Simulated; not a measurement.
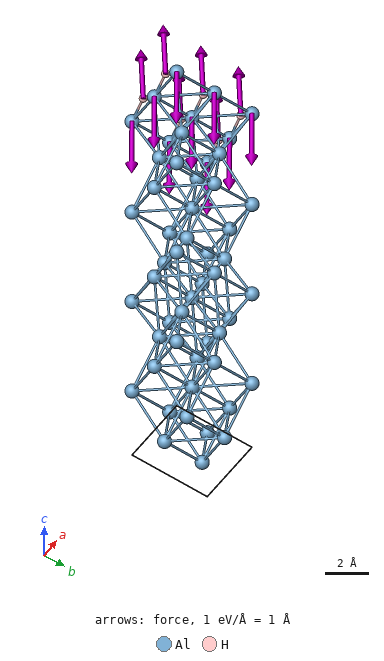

Starting geometry of a slab of composition Al₈H (cut from the P6_3/mmc phase) with the computed forces as purple arrows. The picture is a ball-and-stick view of the 2 × 2 repeat of the cell, outlined in the plane, without the vacuum, seen from a free direction.

Case: H put at a bridge Al-Al site. The slab is the (0 0 1) face of Al with H on it. 4 atoms are held fixed.

The calculation used an electronic-structure code, DFT PBEsol, scalar-relativistic, plane waves, PAW.

Input file:
```yaml
crystal:
  lattice:
    - [2.8362844922, 0.0, 0.0]
    - [-1.4181422461, 2.4562944226, 0.0]
    - [0.0, 0.0, 35.3137615421]
  atoms:
    - { symbol: Al, position: [0.3333333333, 0.6666666667, 0.2406993656] }
    - { symbol: Al, position: [0.0, 0.0, 0.3066945262] }
    - { symbol: Al, position: [0.6666666667, 0.3333333333, 0.3726896867] }
    - { symbol: Al, position: [0.0, 0.0, 0.4386848473] }
    - { symbol: Al, position: [0.3333333333, 0.6666666667, 0.5041562492] }
    - { symbol: Al, position: [0.0, 0.0, 0.5704373706] }
    - { symbol: Al, position: [0.6666666667, 0.3333333333, 0.6367922409] }
    - { symbol: Al, position: [0.0, 0.0, 0.7041304592] }
    - { symbol: H, position: [0.5, 1.0, 0.7199882997] }
basis:
  ecutwfc: 420
kpoints:
  mp_grid: { grid: [12, 12, 1] }
hamiltonian:
  xc: pbesol
scf:
  occupations: { method: gaussian, width: 0.1 }
output:
  forces: true
  eigenvalues: true
  write_density: true
  write_potential: true
  elf: true
  volumetric_format: npy
relax:
  adjacent_minimum: "off"
  f_tol: 0.03
  max_steps: 70
  constraints: [{ sites: [0, 1, 2, 3] }]
efield:
  axis: 3
  dipole_correction: true
  ramp_width: 0.04
```

Launched with:
```bash
dft run input.yaml --threads 2 --pin off --max-ram 5120MiB --backend cpu --events-out ev --progress --plain --runs-dir out
```

Is this structure relaxed? If not, where do the atoms go?

Answer. It isn't relaxed: the largest force vector, on Al8, is 2.73 eV/Å. The final displacements follow the starting forces only in part (cosine between the two patterns 0.41). H9 moves most: 0.79 Å at 68° to the normal (+c side). Largest moves by element: H 0.79 Å, Al 0.17 Å. The cell stays as it was. Among the contacts that change: Al8–H9 2.519 → 1.917 Å, Al8–H9 (another image) 1.525 → 1.922 Å, Al7–Al8 2.887 → 2.769 Å, Al5–Al6 2.857 → 2.836 Å. Bond angles that change, for instance: Al8–H9–Al8 136.9° → 95.1°. Over 6 accepted moves (7 points after the start) the energy falls by 0.903 eV per cell of the calculation. The largest force component left free by the constraints goes from 2.7 to 0.012 eV/Å. 1 step only repeated the SCF at the same geometry. Cost: 2.3 min on 2 threads of Intel(R) Xeon(R) Processor @ 2.70GHz (shared host), peak memory 0.59 GiB.

Limits of the set-up: the periodic images lie only 2.8 Å apart, so the values are limited by the cell's size.
